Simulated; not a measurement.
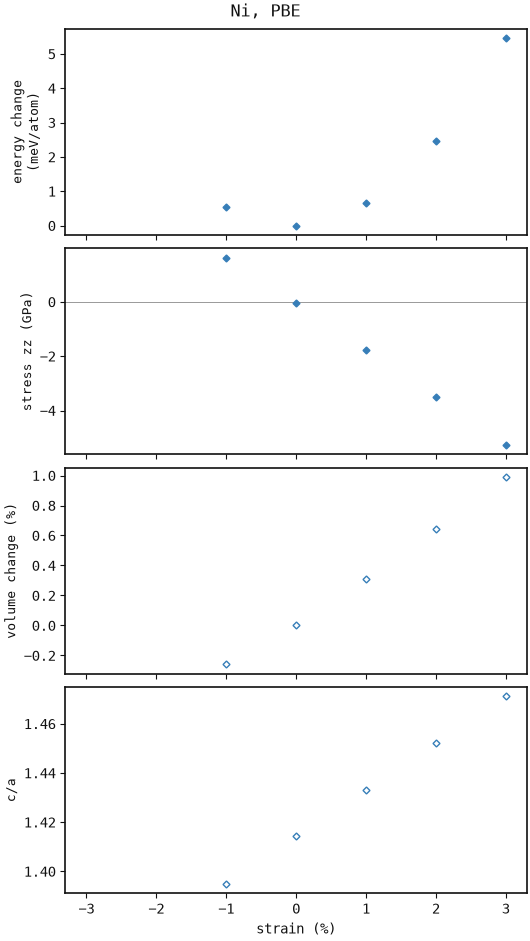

The picture above shows the energy change, stress zz, volume change and c/a against strain for Ni, space group Fm-3m (No. 225).

Cell as given: a = 2.488 Å, b = 2.488 Å, c = 3.519 Å, α = 90.00°, β = 90.00°, γ = 90.00°; 2 atoms.

Computed with an electronic-structure code: energy, stress and cell of a relaxed crystal along a series of strains, atoms and what the cell freedom names relaxed within the symmetry; stress is positive in compression; plane waves with PAW datasets, Γ-centred k mesh; energies extrapolated to zero smearing. Level: PBE, collinear spin. The state reached is ferromagnetic.

| setting | value |
| --- | --- |
| wave cutoff | 420 eV |
| k mesh | 20×20×14 |
| occupations | Gaussian |
| smearing width | 0.1 eV |
| strain kind | uniaxial along c |
| cell freedom | lengths a and b free, angles held |

The points at strain −3 % and −2 % are left out of the plot. What values does the calculation give there?

```tsv
strain (%)	energy change (meV/atom)	stress zz (GPa)	volume change (%)	c/a
-3	4.98	4.67	-0.72	1.3559
-2	2.22	3.21	-0.51	1.3755
```

Wall times with 2 atoms in the input: PBE single point, 33 s; PBE cell relaxation (6 runs), 1.8 to 2.3 min each. They ran on one thread of Intel Xeon Platinum 8375C (Ice Lake). The times give a sense of scale, and aren't a controlled comparison. The hosts were shared with other jobs. The program was a development build.
